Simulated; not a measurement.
## Electronic structure of Zr2N in real space

The calculation's input:

```
crystal:
  lattice:
    - [5.3700488437, 0.0, 0.0]
    - [0.0, 5.3700488437, 0.0]
    - [0.0, 0.0, 3.272622999]
  atoms:
    - { symbol: Zr, position: [0.3061280245, 0.2863766181, 0.0] }
    - { symbol: Zr, position: [0.6938719755, 0.7136233819, 0.0] }
    - { symbol: Zr, position: [0.8061280245, 0.2136233819, 0.5] }
    - { symbol: Zr, position: [0.1938719755, 0.7863766181, 0.5] }
    - { symbol: "N", position: [0.0, 0.0, 0.0] }
    - { symbol: "N", position: [0.5, 0.5, 0.5] }
basis:
  ecutwfc: 420
kpoints:
  mp_grid: { grid: [10, 10, 14] }
hamiltonian:
  xc: pbesol
scf:
  occupations: { method: gaussian, width: 0.15 }
output:
  forces: true
  stress: true
  eigenvalues: true
  write_density: true
  write_potential: true
  elf: true
  volumetric_format: npy
```

Command:

```sh
dft run input.yaml --threads 2 --pin off --max-ram 5120MiB --backend cpu --events-out ev --progress --plain --runs-dir out
```

Below, planes, directions and counts refer to the conventional cell (a = 5.37 Å, b = 5.37 Å, c = 3.27 Å, α = 90.00°, β = 90.00°, γ = 90.00°).

Space group Pnnm; a cell that goes back to a database of computed crystals (as listed there, or changed since), not necessarily the ambient phase.

Level of theory: DFT PBEsol, scalar-relativistic, plane waves, PAW.

In a PAW calculation such maps are meaningful between the atoms, not at the nuclei.

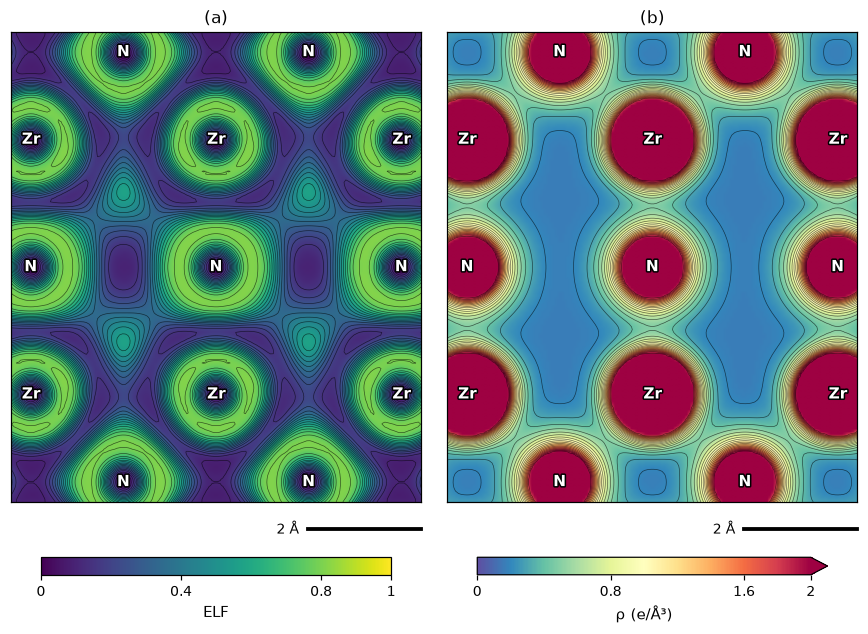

Figure 1. (a) electron localisation function; (b) valence charge density (pseudo) on the (11̄0) plane of the conventional cell.

> Read the bonding off the picture.

- Atoms in the plane: Zr and N.
- Zr–N (2.25 Å): ρ at the midpoint is about 0.5 e/Å³; the ELF peaks at about 0.80 in the valence shell of N, 0.6 Å from its nucleus, and drops to about 0.15 between the two atoms (no localised pair shows between them).
- Zr–Zr (3.27 Å): ρ at the midpoint is about 0.18 e/Å³; the ELF is about 0.20 at the midpoint: no shared electron pair shows on this line.
- Between the atoms the lowest density in this plane is 0.17 e/Å³.
- The features right at Zr lie inside the PAW spheres, where the map follows smoothed inner orbitals and isn't to be read closely.

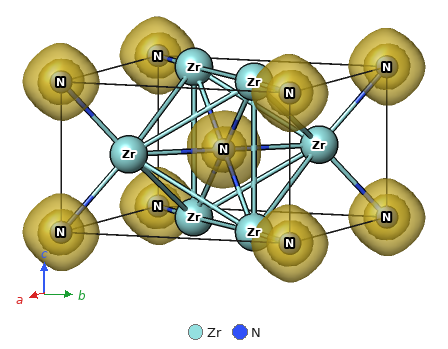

Figure 2. Isosurface of the electron localisation function at 0.75 (yellow), seen slightly off an axis. Only the valence region is drawn (cores and ρ < 0.01 e/Å³ removed). Sticks mark near contacts.

> What do the ELF domains correspond to?

At this value the surface marks out two regions wrapped around N (the valence shell of each), counted in one cell of 6 atoms. Any copies at cell faces, edges or corners count once. Along the contacts the grid gives the following. Zr–Zr (3.10 Å): the ELF is about 0.10 at the midpoint (no shared electron pair shows on this line).

> Does the calculation give a band gap?

It is gapless in this calculation (a metal or semimetal).

Run time: the PBEsol single point behind this (6 atoms in its input) needed 44 s on 2 threads of Intel Xeon Platinum 8259CL (Skylake/Cascade Lake), with a peak memory of 0.91 GiB. The host was shared, so the time is rough. The program was a development build.
